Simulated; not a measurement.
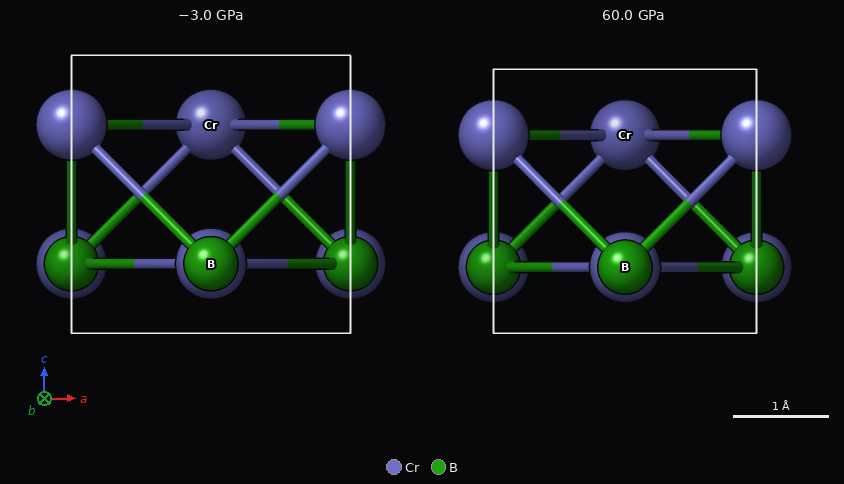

A crystal of CrB (set up in Cmcm), relaxed (cell and atoms) at several target pressures. The picture shows the first and the last member. The picture is a ball-and-stick view of the conventional cell (2 times the calculation's cell), seen along the b axis. Lengths and directions refer to the drawn axes.

Computed with an electronic-structure code: DFT PBE, scalar-relativistic, plane waves, PAW. Set-up: plane-wave cutoff 420 eV; k-point mesh 16 × 16 × 14 at −3.0 to 30.0, 16 × 16 × 16 at 60.0 GPa; occupations gaussian; smearing width 0.1 eV; no spin polarisation; cell and atoms relaxed; force threshold 0.008 eV/Å.

```tsv
pressure (GPa)	volume (Å³/atom)	a (Å)	b (Å)	c (Å)
−3.0	8.436	2.936	7.861	2.924
0.0	8.349	2.925	7.837	2.914
3.0	8.267	2.914	7.813	2.905
8.0	8.140	2.897	7.776	2.891
15.0	7.977	2.875	7.728	2.872
30.0	?	?	?	?
60.0	7.203	2.768	7.491	2.779
```

Q: One row is withheld. What does the calculation give there?

A: Murnaghan's form V = V₀(1 + B′P/B₀)^(−1/B′), with V₀ = 8.349 Å³ from the row at zero pressure, fits the other rows with B₀ = 300 GPa and B′ = 3.93 (largest miss 0.001 Å³). At 30.0 GPa it gives 8.349 × (1 + 3.93 × 30.0/300)^(−1/3.93) = 7.674 Å³ per atom. The calculation gives 7.676 Å³/atom (a = 2.834 Å, b = 7.638 Å, c = 2.837 Å). The estimate is 0.002 Å³/atom too low. From the first member to the last: Cr–Cr 2.936 → 2.768 Å, Cr–Cr 2.648 → 2.494 Å, Cr–Cr 2.924 → 2.779 Å.

The whole series:

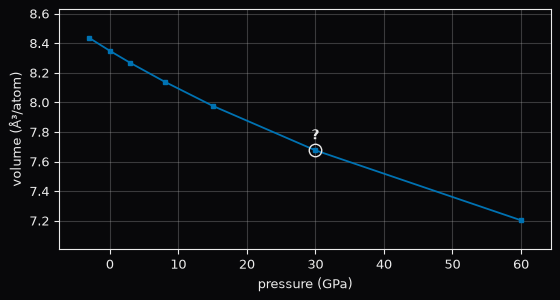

Run times: 7 of the runs behind this (inputs of 4 atoms) took 34 to 99 s of wall time each (median 41 s), on one thread of AMD EPYC 9R45 (Zen 5) or Intel Xeon Platinum 8259CL (Skylake/Cascade Lake). Among them: PBE cell relaxation, 99 s. Launch command: `dft run input.yaml --threads 1 --pin off --max-ram 2560MiB --backend cpu --events-out ev --progress --plain --runs-dir out`. The hosts were shared, so the times are rough. The program was a development build.
